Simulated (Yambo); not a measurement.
System: zincblende InP, space group F-43m, 2 atoms in the primitive cell; cubic a = 5.861 Å. Starting point: LDA, PseudoDojo 0.4.1 SR LDA standard, no spin polarisation, no spin-orbit coupling, 6×6×6 k mesh, 952 eV cutoff, fixed occupations (Yambo 5.3.0). Many-body step: HF with cutoff of exchange and Vxc 70 Ry.

In LDA the smallest gap over these k points is 0.49 eV, with direct gaps of 0.49 eV at Γ.

Q: What does HF give?

A: Over the k points that were corrected, the smallest gap goes from 0.49 eV in LDA (direct at Γ) to 5.40 eV in HF (direct at Γ), a change of +4.91 eV (+1010 %).

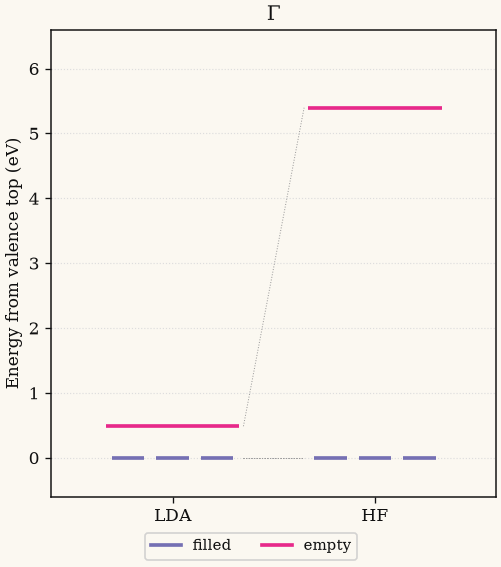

Levels at Γ in LDA and in HF, each set counted from its own valence top. Only the states that were corrected are drawn, so degenerate partners can be missing.

```
k point  LDA direct gap (eV)  HF direct gap (eV)
      Γ                 0.49                5.40
```

Hartree-Fock has no screening and overstates gaps by far. The potentials hold a filled d shell without the s and p states of that shell, which can shift GW gaps by tenths of an eV, either way. Spin-orbit coupling is left out, which matters for In. The k mesh is thin for exact exchange.

Cost: the Yambo run behind this (2 atoms in its input) took 1.7 s of wall time on one thread of AMD EPYC 7R43 (Zen 3). The host was shared, so the time is rough. The ground-state run before it isn't counted.
